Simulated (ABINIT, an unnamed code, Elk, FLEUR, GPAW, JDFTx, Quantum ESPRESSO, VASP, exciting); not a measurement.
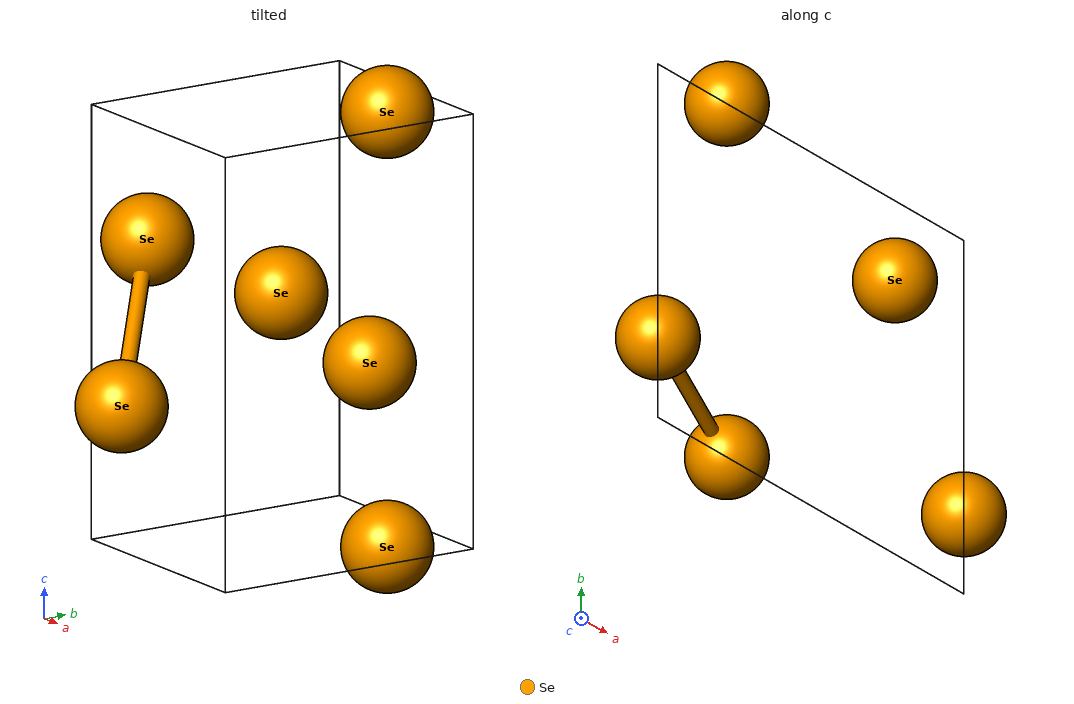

Se, space group P3₁21 (No. 152), a = 4.366 Å, b = 4.366 Å, c = 4.954 Å, α = 90.00°, β = 90.00°, γ = 120.00°. A ball-and-stick picture of a crystal structure, seen slightly off an axis and along the c axis. The conventional unit cell is drawn as a box. The cell is a structure as deposited in the Crystallography Open Database.

One fixed geometry in nine programs or potential sets. Alike in all runs: functional PBE; k mesh 7 × 7 × 6 on the run's cell of 3 atoms; occupations fermi-dirac, width 0.05 eV; no spin polarisation; no spin-orbit coupling. A dash marks a pressure that wasn't computed or isn't reliable.

| program | gap (eV) | pressure (GPa) |
| --- | --- | --- |
| exciting (all-electron) | 1.22 | - |
| FLEUR (all-electron) | 1.22 | - |
| JDFTx (PseudoDojo 0.5 standard) | 1.20 | 2.8 |
| Quantum ESPRESSO (SSSP 1.3 efficiency) | 1.22 | 2.8 |
| VASP (PBE potentials, release 64 Se) | 1.21 | 2.9 |
| unnamed code (unnamed-code PAW soft_1) | 1.21 | 2.8 |
| GPAW (PAW data 1.2.1) | 1.21 | 2.8 |
| ABINIT (JTH PAW PBE v2.0) | ? | ? |
| Elk (all-electron) | 1.22 | - |

Estimate the row of ABINIT (JTH PAW PBE v2.0).

A gap of 1.21 eV and a pressure of 2.7 GPa. The other rows span 1.20 to 1.22 eV and 2.8 to 2.9 GPa.

Gaps are the least found on the k-mesh; a mesh with odd divisions misses some points on the zone boundary, so where the band edges lie there the true gap is smaller. Plane-wave pressures hold the error of each finite cutoff.

Notes on single rows: exciting (all-electron): rgkmax is low for these elements, so energy differences scatter by about 1 meV per atom.

Run times:

|  | exciting | FLEUR | JDFTx | Quantum ESPRESSO | VASP | unnamed code | GPAW | ABINIT | Elk |
| --- | --- | --- | --- | --- | --- | --- | --- | --- | --- |
| wall time | - | - | - | - | - | 4.4 s | - | - | - |
| run on | 1 thread | 1 thread | 1 thread | 1 thread | 1 core | 1 thread | 1 thread | 1 thread | 4 threads |
| processor | Intel Xeon 6975P-C (Granite Rapids) | AMD EPYC 7R43 (Zen 3) | Intel Xeon Platinum 8488C (Sapphire Rapids) | Arm Neoverse V2 | Intel Xeon Platinum 8488C (Sapphire Rapids) | Intel Xeon at 2.3 GHz | Arm Neoverse V2 | Arm Neoverse V1 | Intel Xeon 6975P-C (Granite Rapids) |
| launch command | `OMP_NUM_THREADS=1 exciting_smp` | `inpgen -f crystal.txt -profile fastHighL; fleur_MPI` | `jdftx -c 1 -i Se.in -o Se.out` | several commands | `mpirun -np 1 vasp_std > vasp.out` | `dft run input.yaml --threads 1 --pin off --max-ram 3584MiB --backend cpu --events-out ev --progress --plain --runs-dir out` | `OMP_NUM_THREADS=1 python run.py` | `abinit run.abi > log 2>&1` | `OMP_NUM_THREADS=4 elk` |

Each time is that of a single run on a shared host, so it is rough. A run may also have computed things that aren't shown. The unnamed code was a development build. Quantum ESPRESSO was version 7.5.
